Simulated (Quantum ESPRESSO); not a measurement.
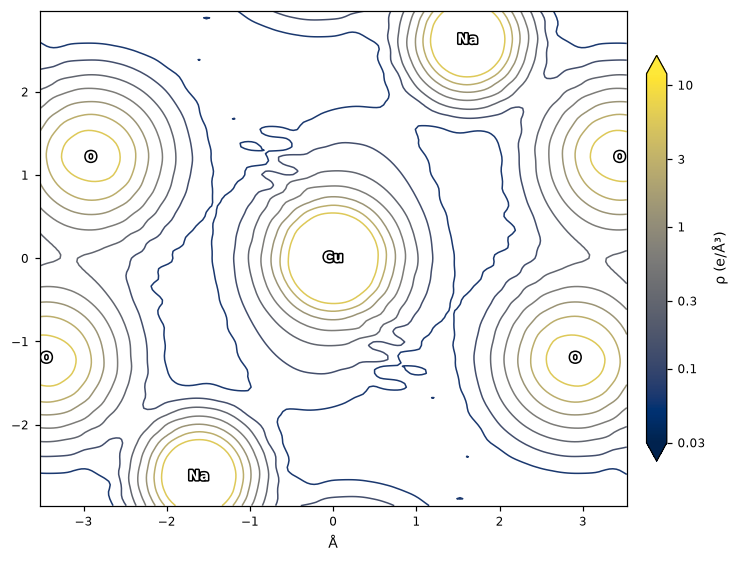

NaCuO2. Valence charge density (pseudo) on the (010) plane of the conventional cell.

Space group C2/m; spin-polarised, but the moments vanished.

All numbers below come from Quantum ESPRESSO Kohn-Sham DFT of a periodic cell, PBE, DFT+U, GBRV 1.5 PBE (Quantum ESPRESSO 7.5).

Core electrons are replaced by pseudopotentials, and the valence fields are smoothed inside the atomic spheres.

The calculation's input:

```
&CONTROL
  calculation = 'scf'
  prefix = 'pwscf'
  outdir = './tmp'
  pseudo_dir = './pseudo'
  tprnfor = .true.
  disk_io = 'low'
/
&SYSTEM
  ibrav = 0
  nat = 4
  ntyp = 3
  ecutwfc = 45
  ecutrho = 360
  nbnd = 31
  occupations = 'smearing'
  smearing = 'gaussian'
  degauss = 0.00367493
  nspin = 2
  starting_magnetization(1) = 0
  starting_magnetization(2) = 0.1053
  starting_magnetization(3) = 0
  nosym = .true.
/
&ELECTRONS
  conv_thr = 1.6d-07
  electron_maxstep = 120
  mixing_beta = 0.3
  mixing_ndim = 12
  startingpot = 'file'
  mixing_fixed_ns = 8
/
ATOMIC_SPECIES
Na    22.9898 na_pbe_v1.5.uspp.F.UPF
Cu    63.5460 cu_pbe_v1.2.uspp.F.UPF
O     15.9990 o_pbe_v1.2.uspp.F.UPF
CELL_PARAMETERS angstrom
   3.1770266000   -1.3739995200    0.0000000000
   3.1770266000    1.3739995200    0.0000000000
  -3.1215937700    0.0000000000    5.2458253200
ATOMIC_POSITIONS crystal
Na     0.5000000000    0.5000000000    0.5000000000
Cu     0.0000000000    0.0000000000    0.0000000000
O      0.6550000000    0.6550000000    0.2300000000
O      0.3450000000    0.3450000000    0.7700000000
K_POINTS automatic
4 4 2 0 0 0
HUBBARD {ortho-atomic}
U Cu-3d 4.0
```

Launched as:

```sh
OMP_NUM_THREADS=1 pw.x -in start.in > start.out
cp occup.txt tmp/pwscf.save/occup.txt
OMP_NUM_THREADS=1 pw.x -in pw.in > pw.out
OMP_NUM_THREADS=1 pp.x -in pp_density.in > pp_density.out
OMP_NUM_THREADS=1 pp.x -in pp_potential.in > pp_potential.out
OMP_NUM_THREADS=1 pp.x -in pp_spin.in > pp_spin.out
```

Below, planes, directions and counts refer to the conventional cell (a = 6.35 Å, b = 2.75 Å, c = 6.10 Å, α = 90.00°, β = 120.76°, γ = 90.00°).

**Interpret the plot.**

Atoms in the plane: Na, Cu and O. Na–O (2.31 Å): ρ at the midpoint is about 0.19 e/Å³. The density dies away to nearly zero in the voids.

**Does the calculation make it a metal, or give it a gap?**

It is gapped, with a Kohn–Sham gap of 1.1 eV on the k-point mesh, an upper bound to the gap of this method.

Time and hardware: the PBE+U single point behind this (4 atoms in its input) took 4.8 min on one thread of AMD EPYC 7R43 (Zen 3). The host was shared with other jobs.
